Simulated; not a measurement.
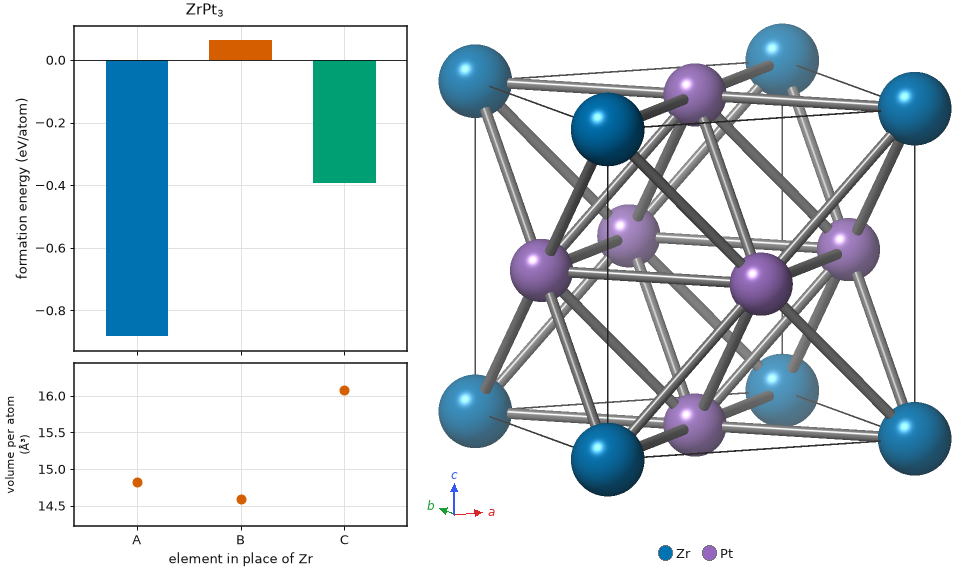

The figure shows the formation energies of the crystals made by putting other elements on the sites of Zr, with the volume per atom below, for ZrPt₃, space group Pm-3m (No. 221). The labels are replaced by letters. In alphabetical order the cases are: Ru; Sn; Ti. The conventional cell is drawn beside the plot.

Starting cell:
```cif
data_structure
_symmetry_space_group_name_H-M 'P 1'
_symmetry_Int_Tables_number 1
_cell_length_a 3.9970
_cell_length_b 3.9970
_cell_length_c 3.9970
_cell_angle_alpha 90.000
_cell_angle_beta 90.000
_cell_angle_gamma 90.000
_cell_volume 63.86
loop_
_atom_site_label
_atom_site_type_symbol
_atom_site_fract_x
_atom_site_fract_y
_atom_site_fract_z
_atom_site_occupancy
Zr1 Zr 0.00000 0.00000 0.00000 1
Pt1 Pt 0.00000 0.50000 0.50000 1
Pt2 Pt 0.50000 0.00000 0.50000 1
Pt3 Pt 0.50000 0.50000 0.00000 1
```

Method: elements put in turn on all sites of one element of the given relaxed cell, each crystal relaxed again keeping its symmetry; energy over elements is per atom, over the elements' standard states; plane waves with PAW datasets, Γ-centred k mesh; energies extrapolated to zero smearing. Level: PBEsol, no spin polarisation.

```csv
setting,value
wave cutoff,420 eV
```

Which letter stands for which element in place of Zr?

A: Ti (−0.8830 eV/atom); B: Ru (0.0626 eV/atom); C: Sn (−0.3936 eV/atom).

Note: no spin polarisation, a magnetic state may lie lower.

Time and hardware: 4 timed runs behind this (PBEsol cell relaxation; inputs of 4 atoms) took 29 to 44 s of wall time each, on one thread of Arm Neoverse V1 or Arm Neoverse V2. Launch command: `dft run input.yaml --threads 1 --pin off --max-ram 2560MiB --backend cpu --events-out ev --progress --plain --runs-dir out`. The hosts were shared with other jobs. The program was a development build.
